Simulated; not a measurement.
**RbCaH₃: density, localisation and related maps**

Input

```
crystal:
  lattice:
    - [4.547, 0.0, 0.0]
    - [0.0, 4.547, 0.068205]
    - [0.0, 0.068205, 4.547]
  atoms:
    - { symbol: Rb, position: [0.0, 0.0, 0.0] }
    - { symbol: Ca, position: [0.5, 0.5, 0.5] }
    - { symbol: H, position: [0.0, 0.5, 0.5] }
    - { symbol: H, position: [0.5, 0.0, 0.5] }
    - { symbol: H, position: [0.5, 0.5, 0.0] }
basis:
  ecutwfc: 420
kpoints:
  mp_grid: { grid: [6, 6, 6] }
hamiltonian:
  xc: lda
scf:
  occupations: { method: gaussian, width: 0.05 }
output:
  forces: true
  stress: true
  eigenvalues: true
  write_density: true
  write_potential: true
  elf: true
  volumetric_format: npy
```

Launched as:

```sh
dft run input.yaml --threads 1 --pin off --max-ram 2560MiB --backend cpu --events-out ev --progress --plain --runs-dir out
```

Below, planes, directions and counts refer to the conventional cell (a = 6.33 Å, b = 6.53 Å, c = 4.55 Å, α = 90.00°, β = 90.00°, γ = 90.00°).

Space group Cmmm; changed on purpose from its base cell (strain +0.0300 x Voigt [0, 0, 0, 1, 0, 0], atoms carried along); computed pressure about −2 GPa in this cell.

The calculation used an electronic-structure code, DFT LDA, scalar-relativistic, plane waves, PAW.

The density is the valence pseudo-density of a PAW calculation; it isn't the true density close to the nuclei.

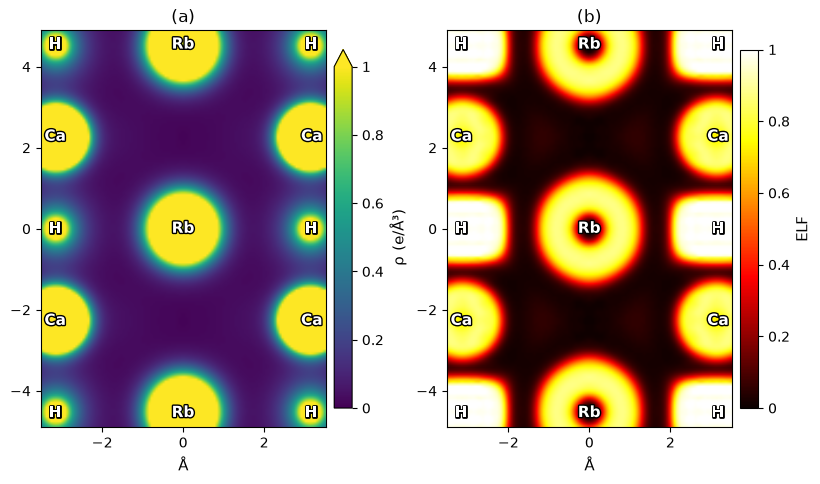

Figure 1. (a) valence pseudo-density; (b) electron localisation function on the (010) plane of the conventional cell.

Q: Interpret the plot.

A: The section cuts through Rb, Ca and H sites.
Ca–H (2.27 Å): the density is about 0.23 e/Å³ at the midpoint; the ELF climbs to about 1 towards the hydrogen; an ionic contact to a hydride ion.
Rb–H (3.17 Å): the density is about 0.06 e/Å³ at the midpoint; the ELF climbs to about 1 towards the hydrogen.
Between the atoms the lowest density in this plane is 0.009 e/Å³.
The features right at Rb and Ca lie inside the PAW spheres, where the map follows smoothed inner orbitals and isn't to be read closely.

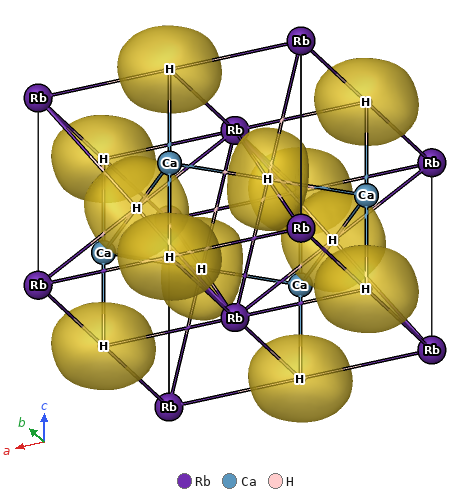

Figure 2. Isosurface of the electron localisation function at 0.75 (yellow), seen at an oblique angle. Only the valence region is drawn (cores and ρ < 0.01 e/Å³ removed). Sticks mark near contacts.

Q: Describe the localisation domains.

A: At this value the surface marks out six regions around hydrogen nuclei, counted in one cell of 10 atoms. Regions shared between cells count once.

Q: Does the calculation give a band gap?

A: It is gapped, with a Kohn–Sham gap of 2.9 eV at the computed k-points, an upper bound to the gap of this method.

Cost: the LDA single point behind this (5 atoms in its input) took 9 s (wall time) on one thread of Arm Neoverse N1, with a peak memory of 0.35 GiB. The host was shared, and the program was a development build.
